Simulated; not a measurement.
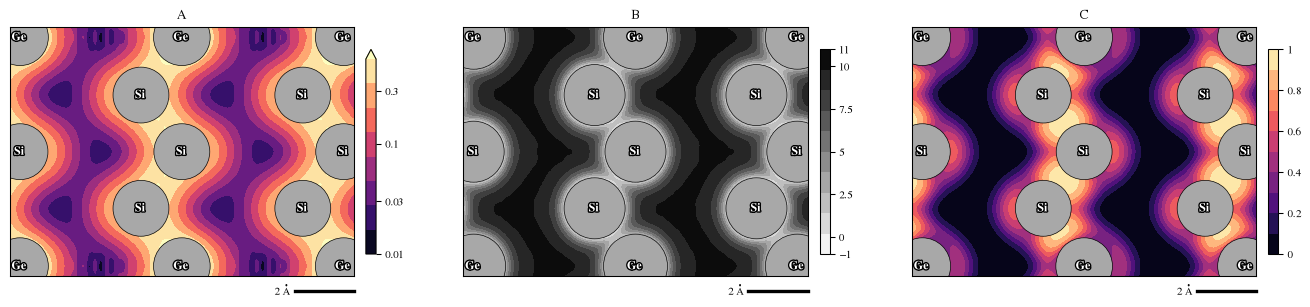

Si7Ge: 3 fields on the (101) plane of the conventional cell, with unlabelled colour scales. Grey discs cover the atomic cores.

Space group P-43m; a cell that goes back to a database of computed crystals (as listed there, or changed since), not necessarily the ambient phase.

Method: DFT r2SCAN, scalar-relativistic, plane waves, PAW.

```
Si Ge
1.0
     5.46540    0.00000    0.00000
     0.00000    5.46540    0.00000
     0.00000    0.00000    5.46540
Si Ge
7 1
Direct
  0.25262 0.25262 0.25262
  0.00000 0.50000 0.50000
  0.50000 0.50000 0.00000
  0.50000 0.00000 0.50000
  0.74738 0.25262 0.74738
  0.74738 0.74738 0.25262
  0.25262 0.74738 0.74738
  0.00000 0.00000 0.00000
```

The panels show electron localisation function, electrostatic potential energy of an electron and valence pseudo-density in some order. Assign them.

Panel A: valence pseudo-density. Panel B: electrostatic potential energy of an electron (low next to the atoms, rising into the space between them). Panel C: electron localisation function. From the grid: Si–Si (2.36 Å): ρ at the midpoint is about 0.58 e/Å³; the ELF peaks at about 0.95 between the atoms; localised, covalent bonding. Si–Ge (2.39 Å): ρ is about 0.56 e/Å³ halfway; the ELF peaks at about 0.95 between the atoms (a shared electron pair).

Cost: a run of the r2SCAN single point behind this (8 atoms in its input) took 5.3 s (wall time) on 2 threads of Intel Xeon 6975P-C (Granite Rapids), with a peak memory of 0.65 GiB. Launch command: `dft run input.yaml --threads 2 --pin off --max-ram 5120MiB --backend cpu --events-out ev --progress --plain --runs-dir out`. The host was shared, so the time is rough. The program was a development build.
